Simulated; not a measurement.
Input structure:

```cif
data_structure
_symmetry_space_group_name_H-M 'P 1'
_symmetry_Int_Tables_number 1
_cell_length_a 2.6984
_cell_length_b 2.6984
_cell_length_c 5.2395
_cell_angle_alpha 90.000
_cell_angle_beta 90.000
_cell_angle_gamma 120.000
_cell_volume 33.04
loop_
_atom_site_label
_atom_site_type_symbol
_atom_site_fract_x
_atom_site_fract_y
_atom_site_fract_z
_atom_site_occupancy
Ti1 Ti 0.33333 0.66667 0.25000 1
Ti2 Ti 0.66667 0.33333 0.75000 1
O1 O 0.00000 0.00000 0.00000 1
O2 O 0.00000 0.00000 0.50000 1
```

Give a crystallographic description of this input.

The material is TiO. Its lattice is primitive hexagonal, its space group P6_3/mmc (No. 194). It belongs to the family called anti-NiAs type. With Z = 2, the cell contains 2 Ti, 2 O. Each Ti has six Ti and six O (2.70 Å to Ti, 2.04 Å to O). About every O there are six Ti in a distorted octahedral arrangement at 2.04 Å. Some metal-metal contacts may not be counted. The bonds build a three-dimensional framework.

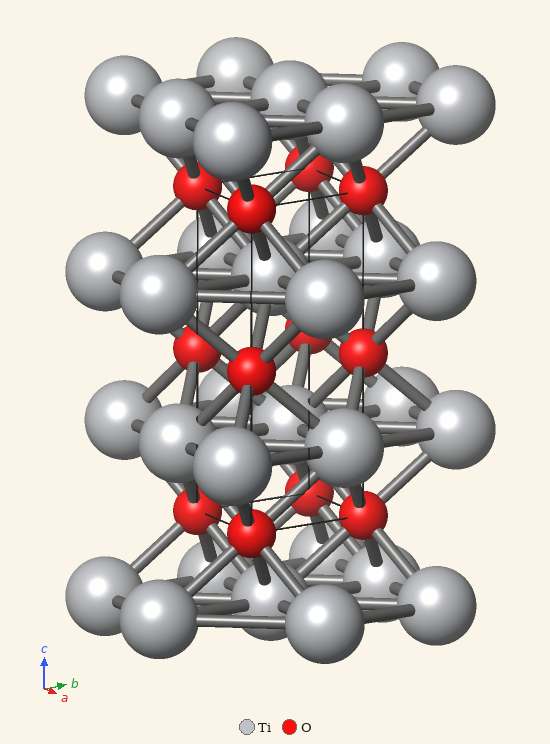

The figure gives a ball-and-stick picture of the atoms, viewed slightly off an axis. One conventional unit cell is framed, with atoms on its boundary repeated. Periodic images bonded to atoms of the box are shown as well. Colours: titanium light grey, oxygen red.

Origin of the cell: a structure listed in the Materials Project. It was relaxed at fixed volume with the program, DFT PBEsol, scalar-relativistic, plane waves, PAW.

At this level of theory the cell isn't at rest (compressed, at 43 GPa), so its distances can differ from those at equilibrium, the more so the softer the solid.

The PBEsol fixed-volume relaxation behind this (4 atoms in its input) needed 42 s of wall time on one thread of Intel Xeon at 2.5 GHz (Skylake/Cascade Lake), with a peak memory of 0.44 GiB. Launch command: `dft run input.yaml --threads 1 --pin off --max-ram 2560MiB --backend cpu --events-out ev --progress --plain --runs-dir out`. The host was shared, so the time is rough. The program was a development build.
